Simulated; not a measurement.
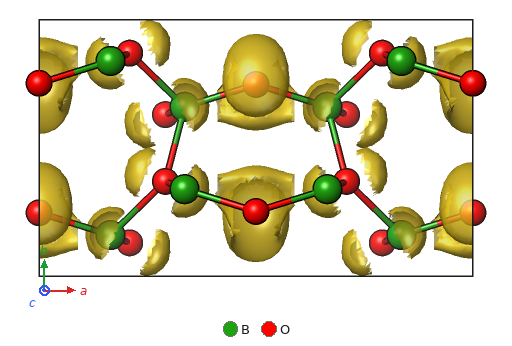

B2O3. Where the hole sits when 0.25 electron is taken from the 10-atom cell of the calculation (uniform compensating background, atoms fixed); the change of density for each carrier, counted positive where the carrier is: yellow surfaces at +0.03, none at −0.03 1/Å³, in the conventional cell seen along the c axis (the regions close to the nuclei are left out). Cores are masked to 0.7 Å (B) and 0.6 Å (O).

Space group Cmc2_1; not relaxed (largest force 0.3 eV/Å); the calculation finds a residual pressure of about −5 GPa at this fixed cell.

These are results of DFT LDA, scalar-relativistic, plane waves, PAW, not measurements.

Core electrons are frozen (PAW), so the fields are smoothed inside the atomic spheres.

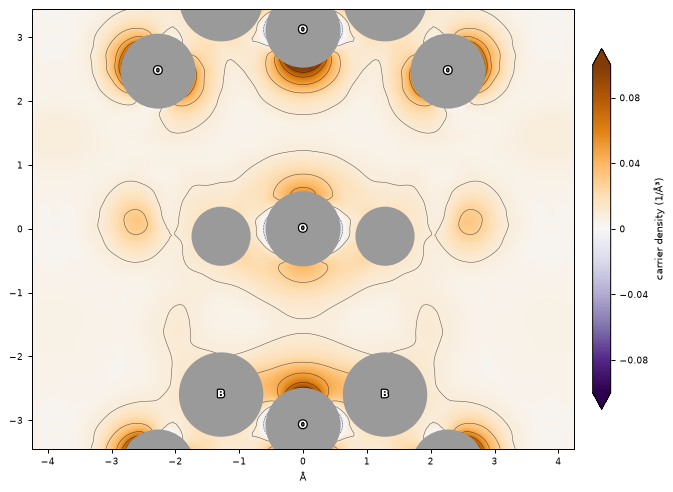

Also shown: a map on the (011) plane of the conventional cell, with grey discs over the atomic cores.

Describe the change of density.

Summed over atomic cells sized by the Bader volumes, the hole divides as O about 95 % and B little; these cells fill under 10 % (B) and 95 % (O) of the volume.
- Over the whole cell, outside the cores, it is densest at the edge of the masked core of O.
- The counter-flow of charge adds up to under 0.1 e for each carrier.
- These are shares of the net change, screening included; the states that take the carrier can be more concentrated.

Run times: 83 s (hole) and 85 s (base cell), on 2 threads of Arm Neoverse N1 (shared host).
